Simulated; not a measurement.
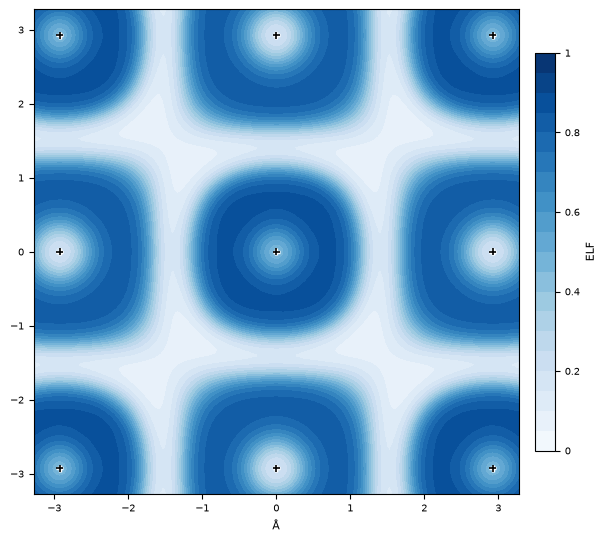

The ELF on a plane through atoms (crosses mark nuclei in the plane).

The calculation used Kohn-Sham DFT of a periodic cell, PBEsol, all-electron PAW datasets made for the crystal.

Candidates:
A. LaS, a = 5.85 Å, b = 5.85 Å, c = 5.85 Å, α = 90.00°, β = 90.00°, γ = 90.00°. Space group Fm-3m; computed pressure about −2 GPa in this cell.
B. PtS$_{2}$, a = 3.54 Å, b = 3.54 Å, c = 5.04 Å, α = 90.00°, β = 90.00°, γ = 120.00°. Space group P-3m1; not relaxed (largest force 1.0 eV/Å); computed pressure about 6 GPa in this cell.
C. AgI, a = 6.47 Å, b = 6.47 Å, c = 6.47 Å, α = 90.00°, β = 90.00°, γ = 90.00°. Space group F-43m.

Q: Which system is this?

A: Candidate A: LaS on the (010) plane of the conventional cell, which holds La and S. La–S (2.93 Å): the ELF peaks at about 0.80 in the valence shell of S, 0.8 Å from its nucleus, and drops to about 0.15 between the two atoms (no shared electron pair shows on this line).

Cost: 3 timed runs behind this (inputs of 2 to 3 atoms) took 1.6 to 12 s of wall time each, on 1 to 2 threads of AMD EPYC 9R45 (Zen 5) or Intel Xeon 6975P-C (Granite Rapids). The hosts were shared, and the program was a development build.
